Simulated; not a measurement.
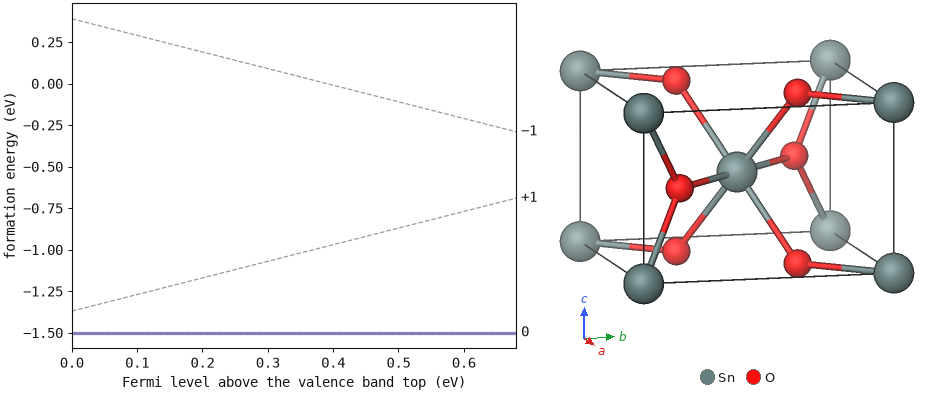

Formation energy of each charge state against the Fermi level for substitution (removed Sn, added Si) in SnO₂. The thick line follows the lowest charge state; the axis spans the host's computed gap. The cell is drawn beside the plot.

Of the charges run, 0 is the lowest at every Fermi level in the gap, so no transition level between them lies inside it. Of the charges run, the lowest is 0 at the valence band top, 0 at mid-gap and 0 at the conduction band bottom, 0.68 eV higher. With the Fermi level at mid-gap the formation energy is −1.5 eV against the elements' standard states.

Computed with an electronic-structure code: charge states of a point defect in a periodic supercell, each relaxed, energies over the elements' standard states with the Fermi level at the host's valence band top, point-charge and potential alignment terms added, no band filling term, levels over that top; plane waves with PAW datasets; energies extrapolated to zero smearing. Level: PBE, allowed.

host atoms in supercell 48; wave cutoff 420 eV; k mesh 2×2×2; occupations Gaussian; smearing width 0.01 eV; k shift (0.5, 0.5, 0.5) (mesh steps); start displacement 0 Å; defect kind substitution; removed element Sn; added element Si; defect place (0.5, 0.5, 0.5) (fraction of the host cell vector); host gap 0.68 eV; static dielectric xx yy zz (14.03, 14.03, 10.9).

Cell as given: a = 4.827 Å, b = 4.828 Å, c = 3.238 Å, α = 90.00°, β = 90.00°, γ = 90.00°; 6 atoms.

Caveats: a crossing between the sampled k points may be missed; charged cell in a neutralising background; coarse k mesh; fractional moment from partly filled bands; narrow smearing for a metal; potential alignment in doubt; small supercell; symmetry that the supercell leaves at the site kept.

Wall time of the runs with 48 atoms in the input: PBE single point, 14 s on 4 threads of Arm Neoverse V1; PBE relaxation (3 runs), 66 s to 3 min each on 4 threads of Intel Xeon Platinum 8488C (Sapphire Rapids). Launch command: `dft run input.yaml --threads 4 --pin off --max-ram 6144MiB --backend cpu --events-out ev --progress --plain --runs-dir out`. This isn't a like-for-like benchmark. The machines were shared with other jobs. The program was a development build.
